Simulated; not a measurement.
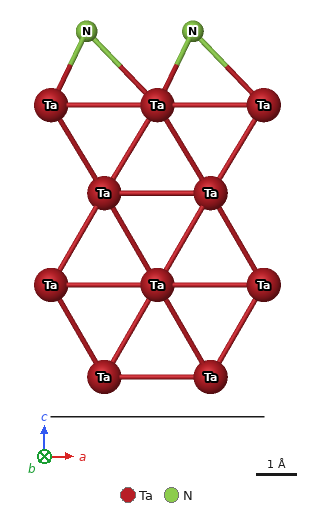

Starting structure of a slab of composition Ta$_{4}$N (cut from the Im-3m phase). Style: ball-and-stick. Shown: the 2 × 2 repeat of the cell, outlined in the plane, without the vacuum, along the b axis.

Case: N put at a hollow Ta-Ta-Ta site. The slab is the (1 1 0) face of Ta with N on it. 2 atoms are held fixed.

Computed with DFT PBEsol, scalar-relativistic, plane waves, PAW.

The input:
```yaml
crystal:
  lattice:
    - [2.8410132459, 0.0, 0.0]
    - [-0.9470044153, 2.6785329755, 0.0]
    - [0.0, 0.0, 25.9590328048]
  atoms:
    - { symbol: Ta, position: [0.5, 0.5, 0.3274390099] }
    - { symbol: Ta, position: [0.0, 0.0, 0.416798179] }
    - { symbol: Ta, position: [0.5, 0.5, 0.50584702] }
    - { symbol: Ta, position: [0.0, 0.0, 0.5912936046] }
    - { symbol: "N", position: [0.3333333333, 0.6666666667, 0.6629449644] }
basis:
  ecutwfc: 420
kpoints:
  mp_grid: { grid: [11, 11, 1] }
hamiltonian:
  xc: pbesol
scf:
  occupations: { method: gaussian, width: 0.1 }
output:
  forces: true
  eigenvalues: true
  write_density: true
  write_potential: true
  elf: true
  volumetric_format: npy
relax:
  adjacent_minimum: "off"
  f_tol: 0.03
  max_steps: 70
  constraints: [{ sites: [0, 1] }]
efield:
  axis: 3
  dipole_correction: true
  ramp_width: 0.04
```

Command:
```bash
dft run input.yaml --threads 2 --pin off --max-ram 5120MiB --backend cpu --events-out ev --progress --plain --runs-dir out
```

Question: What does the optimiser find from here?

Answer: Over 5 accepted moves (6 points after the start) the energy falls by 3.874 eV per cell of the calculation. The largest force component left free by the constraints goes from 4.7 to 0.014 eV/Å. 1 step only repeated the SCF at the same geometry. The atom that moves furthest is N5 (0.75 Å along the normal (−c)). Largest moves by element: N 0.75 Å, Ta 0.25 Å. The cell stays as it was. Among the contacts that change: Ta4–N5 2.598 → 1.959 Å, Ta4–N5 (another image) 3.609 → 3.036 Å, Ta4–N5 (another image) 2.419 → 1.958 Å, Ta3–Ta4 3.210 → 3.458 Å. Among the angles between lasting bonds that change: Ta4–N5–Ta4 78.3° → 113.7°, Ta4–N5–Ta4 68.9° → 93.0°.

Step by step:

| step | E − E(0), meV/atom | largest force component, eV/Å | note |
| --- | --- | --- | --- |
| 0 | 0.00 | 4.7261 |  |
| 1 | -340.01 | 5.3850 |  |
| 2 | -654.76 | 1.8697 |  |
| 3 | -753.33 | 1.0546 |  |
| 4 | -774.08 | 0.1600 |  |
| 5 | -774.70 | 0.0145 |  |
| 6 | -774.70 | 0.0144 | same geometry, SCF repeated |

After the run, drawn alike:

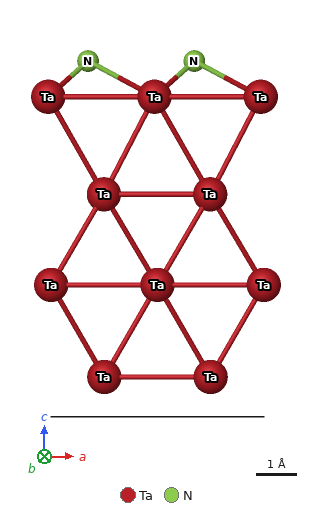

Limits of the set-up: the cell has an odd number of electrons but was run without spin polarisation; the periodic images lie only 2.8 Å apart, so the values are limited by the cell's size.

Timing: the PBEsol relaxation behind this (5 atoms in its input) took 66 s of wall time on 2 threads of Intel Xeon Platinum 8488C (Sapphire Rapids), with a peak memory of 0.57 GiB. The host was shared with other jobs. The program was a development build.
